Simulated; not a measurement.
System: BiTe, space group Fm-3m (No. 225).

Structure:
```xyz
2
Lattice="0.0000 3.2350 3.2350 3.2350 0.0000 3.2350 3.2350 3.2350 0.0000" Properties=species:S:1:pos:R:3 pbc="T T T"
Bi    0.0000    0.0000    0.0000
Te    3.2350    3.2350    3.2350
```

Calculation: deformation of a crystal at fixed volume, lengths along the axis scaled against those across it, fractional coordinates fixed, by plane-wave density functional theory with PAW datasets, free energies less that of the undisturbed cell; scalar-relativistic. Level: r2SCAN, no spin polarisation.

wave cutoff 500 eV; k mesh 14×14×14; occupations Gaussian; smearing width 0.15 eV; k shift (0, 0, 0) (mesh steps); start as given; path trigonal; axis direction (0.5774, 0.5774, 0.5774) (Cartesian unit vector).

Describe the result: the energy change against relative axial ratio. The relative axial ratio takes the values 0.50, 0.60, 0.71, 0.85, 0.93, 1.00, 1.08, 1.20, 1.41, 1.70, 2.00.

The energy change is 244 meV/atom at relative axial ratio 0.50 and 481 meV/atom at 2.00; the lowest computed point is at relative axial ratio 0.85 (−3 meV/atom), in a single well.

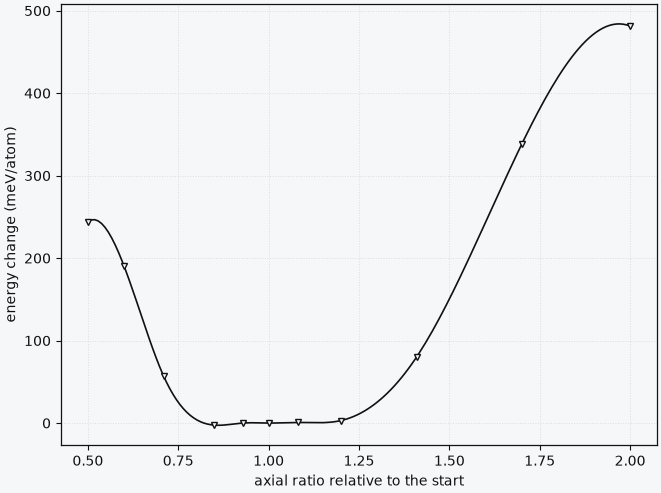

Limits of the calculation: reference crystal is not relaxed.

Cost: 11 of the runs behind this (r2SCAN single point; inputs of 2 atoms) took 9.2 to 31 s of wall time each (median 23 s), on one thread of Arm Neoverse V1 or Intel Xeon 6975P-C (Granite Rapids). Launch command: `dft run input.yaml --threads 1 --pin off --max-ram 2560MiB --backend cpu --events-out ev --progress --plain --runs-dir out`. The hosts were shared with other jobs. The program was a development build.
